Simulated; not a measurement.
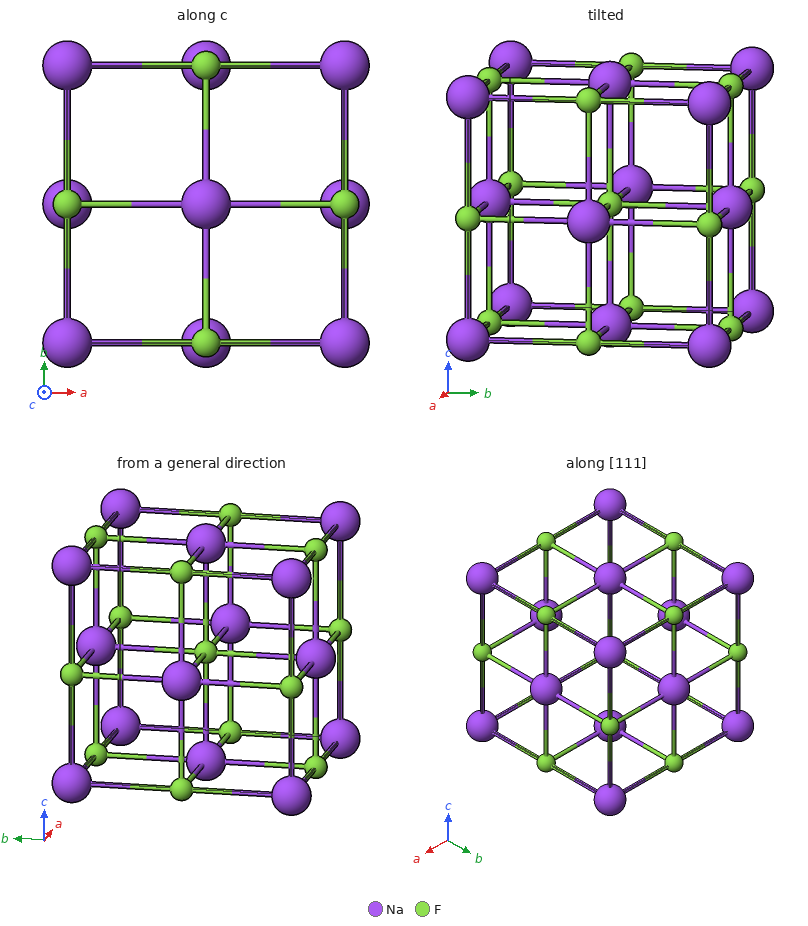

The figure gives a ball-and-stick picture of the atoms, viewed along the c axis, slightly off an axis, from a general direction and along [111]. The conventional unit cell is outlined; an atom on or near a face, edge or corner is repeated at each equivalent position.

The bonds drawn are F–Na up to 2.90 Å (cut-off distances).

Q: Count the atoms and give the formula.

A: NaF. The cell holds 4 Na, 4 F, counting shared atoms by their share.

Q: Which Bravais lattice does it have?

A: Face-centred cubic.

Q: Which space group does it belong to?

A: Fm-3m (No. 225), with Na on 4a and F on 4b.

Q: Structure type?

A: Rock salt (NaCl type).

Q: Describe the environment of the F atoms.

A: Each F has six Na in an octahedral arrangement.

Q: Does the bonding give isolated units, chains, sheets or a framework?

A: The bonds build a three-dimensional framework.

The structure was taken from a measured structure from the Crystallography Open Database. The cell was then strained or its atoms displaced on purpose. A calculation with the program used it as input.

At this level of theory the cell isn't at rest (stretched, at -6 GPa), so its distances can differ from those at equilibrium, the more so the softer the solid.

Run time: the run behind this (2 atoms in its input) took 1.3 s of wall time on one thread of Intel Xeon Platinum 8488C (Sapphire Rapids), with a peak memory of 0.34 GiB. Command: `dft run input.yaml --threads 1 --pin off --max-ram 3072MiB --backend cpu --events-out ev --progress --plain --runs-dir out`. The host was shared, and the program was a development build.
